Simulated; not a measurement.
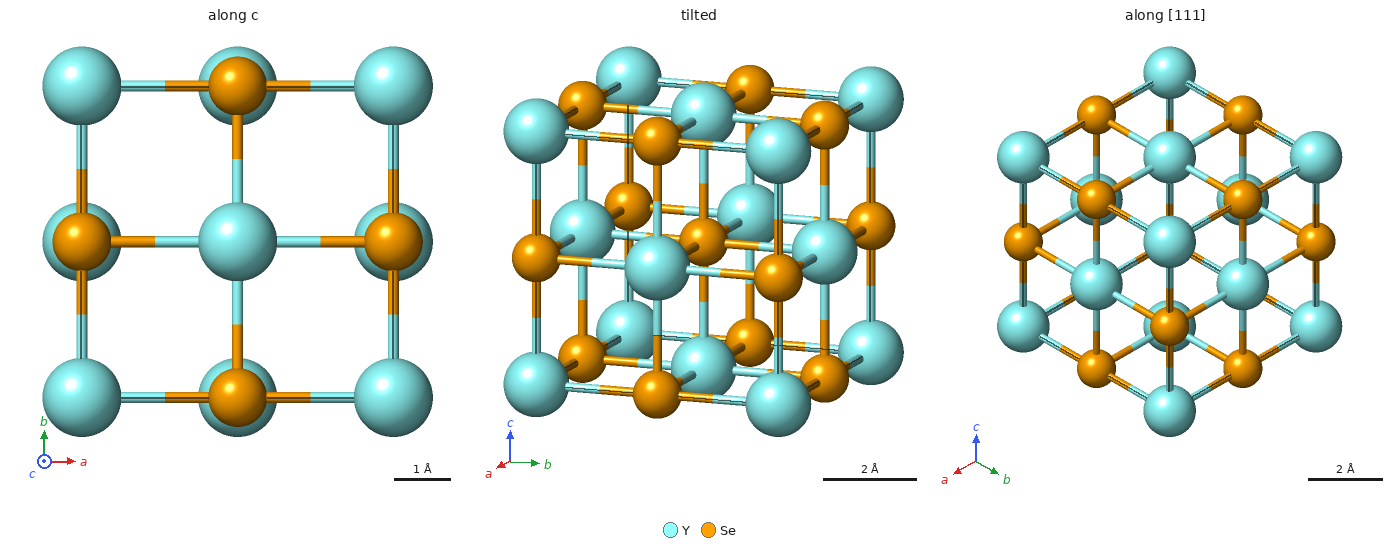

An orthographic ball-and-stick view of the structure, along the c axis, slightly off an axis and along [111]. The frame is the conventional unit cell; atoms at its boundary are shown with their periodic copies.

Cell dimensions are a = 5.626 Å, b = 5.626 Å, c = 5.626 Å, α = 90.00°, β = 90.00°, γ = 90.00°.

Bonds are drawn for Se–Y up to 3.54 Å (cut-off distances).

Formula?

Answer. YSe. The cell holds 4 Y, 4 Se, counting shared atoms by their share.

To which lattice type does it belong?

Answer. Face-centred cubic.

Which of the 230 space groups is it?

Answer. Fm-3m (No. 225), with Y on 4a and Se on 4b.

Name the structure type.

Answer. Rock salt (NaCl type).

Give the coordination environment of Se.

Answer. Each Se has six Y in an octahedral arrangement at about 2.8 Å.

In how many dimensions do the bonds extend?

Answer. The bonds build a three-dimensional framework.

The model was built from a structure as deposited in the Crystallography Open Database. The cell was then strained or its atoms displaced on purpose. It was run through an electronic-structure code as a DFT input.

At this level of theory the cell isn't at rest (compressed, at 7 GPa), so its distances can differ from those at equilibrium, the more so the softer the solid.

Run time: the PBE single point behind this (2 atoms in its input) took 4.2 s of wall time on one thread (processor not recorded). The command was `dft run input.yaml --threads 1 --pin off --max-ram 1331MiB --backend cpu --events-out ev --progress --plain --runs-dir out`. The program was a development build.
